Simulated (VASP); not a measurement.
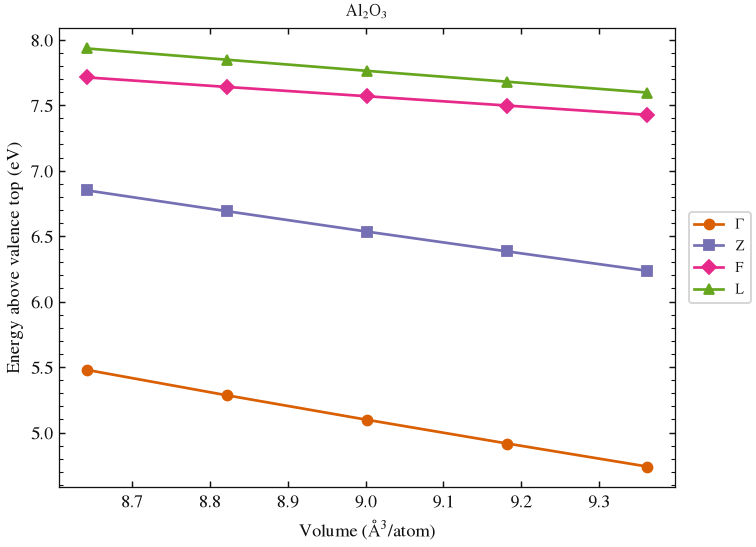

Lowest conduction level at each named k point, counted from the valence-band top at Γ. In reduced coordinates of the cell that was run, Z is (0.5, 0.5, 0.5), F is (0.5, 0.5, 0) and L is (0.5, 0, 0).

System: Al₂O₃, space group R3m, 5 atoms in the primitive cell. The cell is scaled at fixed shape and fractional positions. At 9.00 Å³/atom, a = 3.001 Å, c = 17.314 Å (hexagonal axes). Computed with VASP 6.6.1: r2SCAN, VASP PAW PBE potentials, release 64 (Al, O), no spin polarisation, no spin-orbit coupling, 8×8×8 k mesh, 520 eV cutoff, Gaussian smearing of 0.02 eV.

### How does each level move from 8.64 Å³/atom to 9.36 Å³/atom?

Γ falls by 0.74 eV, Z falls by 0.61 eV, F falls by 0.28 eV and L falls by 0.33 eV.

### Which of these conduction levels is lowest, and does that change?

The lowest is the one at Γ, over the whole range, so among these points the gap stays direct.

### What are the deformation potentials dE/d ln V?

Straight lines against ln V have slopes of −9.2 eV at Γ, −7.7 eV at Z, −3.6 eV at F and −4.2 eV at L.

The values:
| volume | Γ (eV) | Z (eV) | F (eV) | L (eV) |
| --- | --- | --- | --- | --- |
| 8.64 Å³/atom | 5.48 | 6.85 | 7.71 | 7.93 |
| 8.82 Å³/atom | 5.28 | 6.69 | 7.64 | 7.85 |
| 9.00 Å³/atom | 5.10 | 6.53 | 7.57 | 7.76 |
| 9.18 Å³/atom | 4.92 | 6.38 | 7.50 | 7.68 |
| 9.36 Å³/atom | 4.74 | 6.24 | 7.43 | 7.60 |

The PAW data sets were made with another functional. LDA, GGA and most meta-GGA functionals understate gaps. Most measured crystals of this composition in the Crystallography Open Database have another space group (No. 167). The usual form of Al2O3 is corundum.

Run times: 5 timed runs behind this (r2SCAN equation of state; inputs of 5 atoms) took 3.1 to 3.4 min of wall time each (median 3.3 min), on 2 MPI ranks of Intel Xeon 6975P-C (Granite Rapids). Launch command: `mpirun -np 2 vasp_std > vasp.out`. The hosts were shared with other jobs, which can slow a run.
